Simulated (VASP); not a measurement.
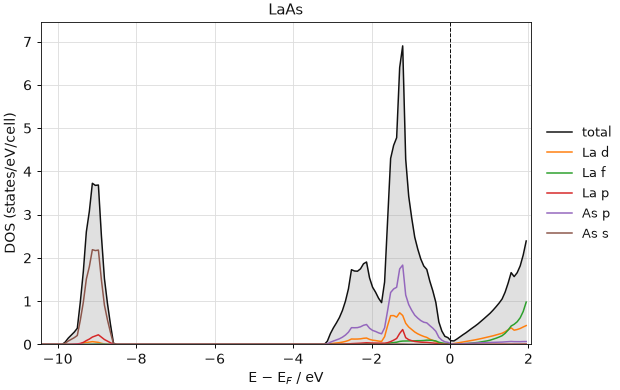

Density of states. Energies are counted from the Fermi level. The partial curves are projected inside the PAW spheres; the rest of the total lies in parts that aren't drawn and between the spheres.

The material is rocksalt LaAs, space group Fm-3m (No. 225), 2 atoms in the primitive cell; cubic a = 6.198 Å.

VASP 6.6.1; PBEsol, VASP PAW PBE potentials, release 64 (La, As), no spin polarisation, no spin-orbit coupling, 10×10×10 k mesh in the self-consistent step, 520 eV cutoff, Fermi-Dirac smearing of 0.05 eV.

**What is the density of states at the Fermi level?**

It is a metal. The density of states is about 0.12 per eV and cell at the Fermi level (mean within 0.1 eV) and changes fast nearby: within 0.3 eV it runs from 0.081 to 0.62 per eV and cell.

The density of states was taken on a 15×15×15 mesh with the tetrahedron method. The PAW data sets were made with another functional. Spin-orbit coupling is left out, which matters for La and As. The bands overlap only a little at an even electron count, and semilocal functionals can close small gaps, so the real material need not be a metal.

The VASP run behind this (2 atoms in its input) took 3.4 min of wall time on one MPI rank of Intel Xeon Platinum 8375C (Ice Lake). The command was `mpirun -np 1 vasp_std > vasp.out`. The host was shared with other jobs, which can slow a run.
